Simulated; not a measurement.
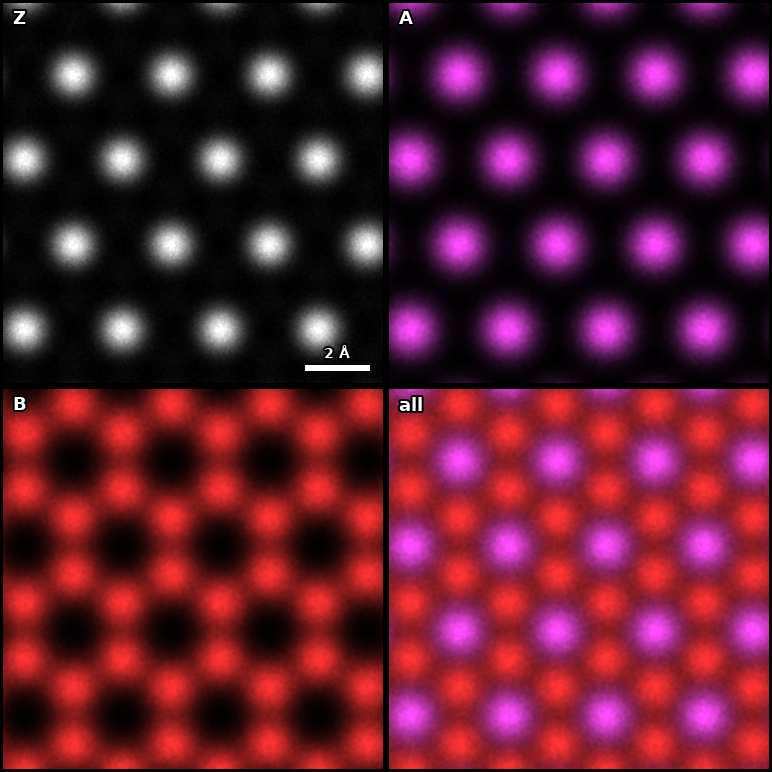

NbB2 (P6/mmm, No. 191) along [001]. Panel Z: The image is simulated as a sum over atoms of Z^1.6, blurred by a 1.01 Å probe (no channelling). Shot noise was added. The other panels are simulated element maps (the number of atoms of one element along the beam, blurred by 1.3 Å, with counting noise; each on its own scale, no channelling); the last overlays them. Atomic positions: the end point of a relaxation with DFT PBEsol, scalar-relativistic, plane waves, PAW.

```xyz
3
Lattice="3.0968 0.0000 0.0000 -1.5484 2.6819 0.0000 0.0000 0.0000 3.2862" Properties=species:S:1:pos:R:3 pbc="T T T"
Nb    0.0000    0.0000    0.0000
B     0.0000    1.7879    1.6431
B     1.5484    0.8940    1.6431
```

Which element does each lettered map show?

A: Nb, B: B. The projected cell (3.10 × 3.10 Å, 120°) holds 3 columns: 2 of B and 1 of Nb. No column is shared by two of the mapped elements.

Cost: a run of the PBEsol cell relaxation behind this (3 atoms in its input) took 22 s (wall time) on one thread of Arm Neoverse V2, with a peak memory of 0.39 GiB. The host was shared, and the program was a development build.
